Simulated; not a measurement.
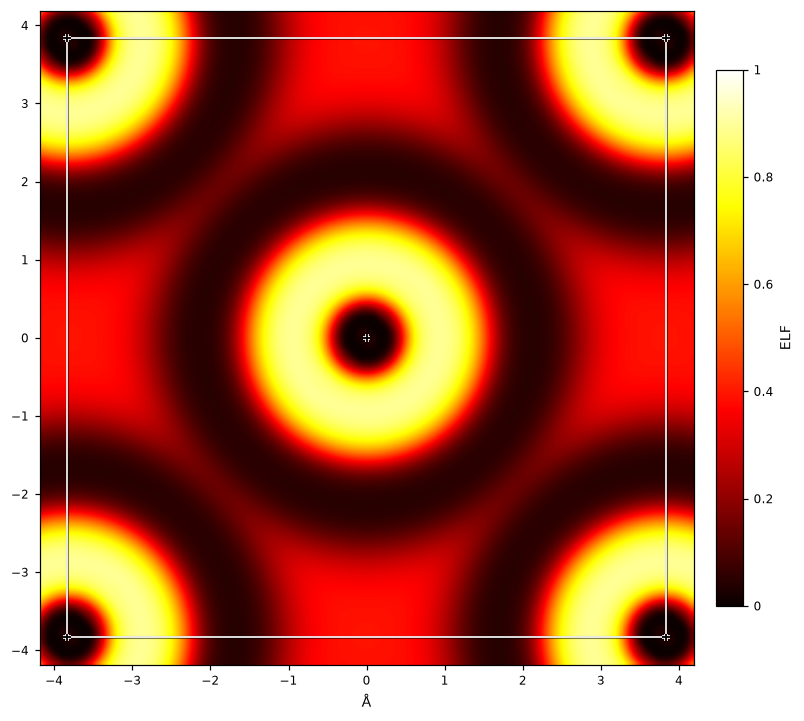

The electron localisation function on a plane through atoms (crosses mark nuclei in the plane).

Theory: DFT PBE, scalar-relativistic, plane waves, PAW.

Candidates:
A. Ca, a = 3.90 Å, b = 3.90 Å, c = 6.42 Å, α = 90.00°, β = 90.00°, γ = 120.00°. Space group P6₃/mmc.
B. Cs, a = 7.67 Å, b = 7.67 Å, c = 7.67 Å, α = 90.00°, β = 90.00°, γ = 90.00°. Space group Fm-3m; computed without spin polarisation.
C. Ca8H, a = 7.75 Å, b = 7.75 Å, c = 6.33 Å, α = 90.00°, β = 90.00°, γ = 120.00°. Space group P-3m1; computed without spin polarisation.

Question: Which system is this?

Answer: Candidate B: Cs on the (010) plane of the conventional cell, which holds Cs. Cs–Cs (5.42 Å): the ELF is about 0.15 at the midpoint; no shared electron pair shows on this line.

Time and hardware: 3 timed runs behind this (PBE cell relaxation) took 2 s to 3.1 min of wall time each, on 2 threads of Arm Neoverse V2. The hosts were shared, so the times are rough. The program was a development build.
